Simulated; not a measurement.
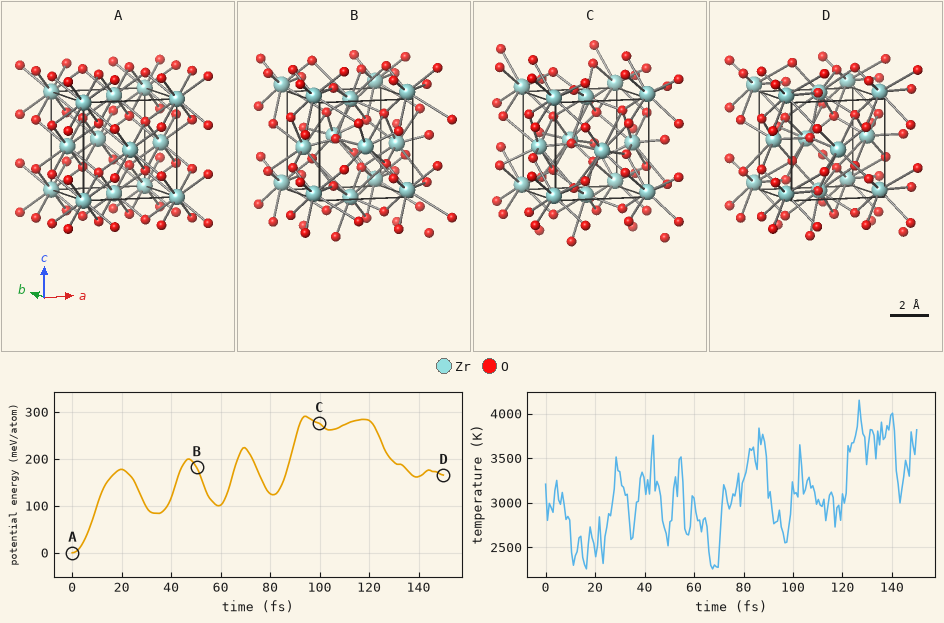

A Born-Oppenheimer molecular dynamics run of a 12-atom cell of ZrO$_{2}$ (set up in Fm-3m), 150 fs long. The cell was cut from the crystal with space group Fm-3m. Frames (A at 0 fs, B at 50 fs, C at 100 fs, D at 150 fs) and the history of the run. Style: ball-and-stick. Shown: the simulation cell, slightly off an axis. Bonds to atoms that aren't drawn are left out.

Computed with DFT PBEsol, scalar-relativistic, plane waves, PAW. Settings: plane-wave cutoff 420 eV; k-point mesh 2 × 2 × 2; Fermi-Dirac smearing 0.3 eV; volume 1.15 times that of the reference cell; Langevin thermostat (NVT); set temperature 3500 K; time step 0.75 fs; friction 0.02 per fs.

> What happens in this trajectory?

The mean temperature in the second half is 3326 K (standard deviation 379 K). The potential energy in the second half lies on average 219 meV per atom above the first frame. Root-mean-square distances from the starting positions over the second half, with the common drift of all atoms taken out: O 0.65 Å, Zr 0.31 Å. The run lasts only 150 fs, too short to tell vibration from diffusion.

PAW datasets: the set soft_1.

Run time: the PBEsol dynamics run behind this (12 atoms in its input) took 11 min on one thread of Arm Neoverse V2, with a peak memory of 0.49 GiB. Command: `dft run input.yaml --threads 1 --pin off --max-ram 3072MiB --backend cpu --events-out ev --progress --plain --runs-dir out`. The host was shared with other jobs. The program was a development build.
